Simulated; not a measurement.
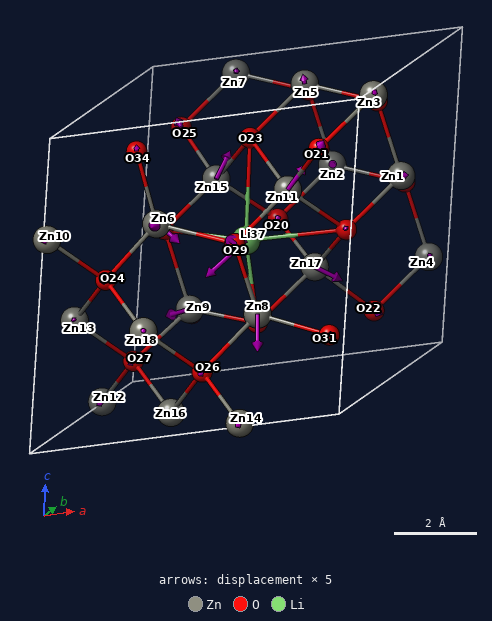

A relaxation of a defect cell of composition LiZn18O18. The starting structure is drawn; purple arrows show the displacements, 5 times their true length.

A ball-and-stick model of the cell of the calculation (origin shifted), seen slightly off an axis.

All numbers below come from DFT PBE, scalar-relativistic, plane waves, PAW. (plane-wave cutoff 420 eV; k-point mesh 2 × 2 × 2; occupations gaussian; smearing width 0.02 eV; mesh shifted by (0.5, 0.5, 0.5); collinear spin; atoms relaxed in a fixed cell; force threshold 0.03 eV/Å; at most 40 steps)

Describe the change and its energy.

After 4 geometry steps the energy has fallen by 1.375 eV per cell of the calculation. The largest force component goes from 2.1 to 0.0055 eV/Å. The Li atom moves most: 0.28 Å along [−2 −1 −2]. Largest moves by element: Li 0.28 Å, Zn 0.21 Å, O 0.14 Å. The cell doesn't change. Among the contacts that change: Li–Zn 2.129 → 2.461 Å, Li–Zn 2.162 → 2.461 Å, Li–O 2.157 → 1.914 Å, Li–Zn 2.221 → 2.461 Å. Bond angles that change, for instance: O–Zn–O 112.4° → 98.4°, Zn–O–Li 62.1° → 75.8°, Zn–O–Li 62.7° → 75.8°. The run took 2.9 min on 8 threads of Arm Neoverse V1 (shared host), peak memory 3.4 GiB.

Limits of the set-up: the k-point mesh is coarse for a cell with partly filled bands; the periodic images lie only 7.8 Å apart, so the values are limited by the cell's size.
